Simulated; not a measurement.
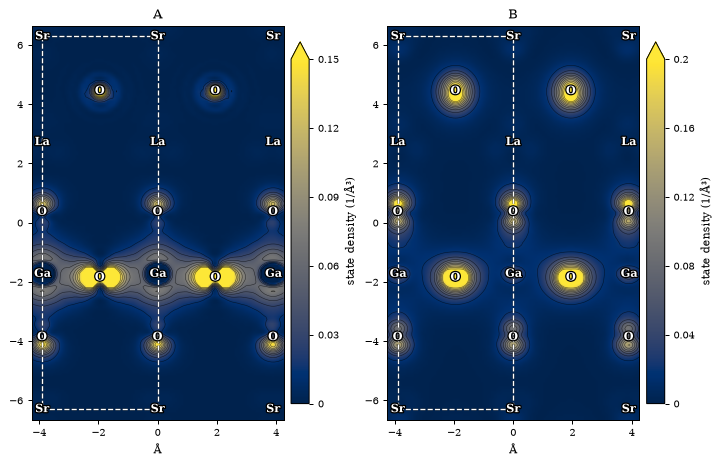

SrLaGaO4: densities of the states in two energy windows, on the (010) plane of the conventional cell.

Space group I4mm. The cell comes from a database of computed structures, not from a measurement.

Level of theory: DFT PBE, scalar-relativistic, plane waves, PAW.

In a PAW calculation such maps are meaningful between the atoms, not at the nuclei.

### The windows, about the valence-band maximum, are −7.1 to −4.7 eV and −4.7 to −2.4 eV. Which panel shows which?

Panel A: −7.1 to −4.7 eV, the lower third of the upper valence band, mainly O 2p (60 %) and Ga 4s (25 %).
Panel B: −4.7 to −2.4 eV, the middle third of the upper valence band, mainly O 2p (75 %) and Ga 4p (10 %).
The characters are Löwdin shares on a minimal set of atomic orbitals.

Timing: of two timed runs behind this (inputs of 7 atoms), the shorter took 11 s of wall time and the longer 39 s, on 2 threads of Arm Neoverse V1. The hosts were shared, so the times are rough. The program was a development build.
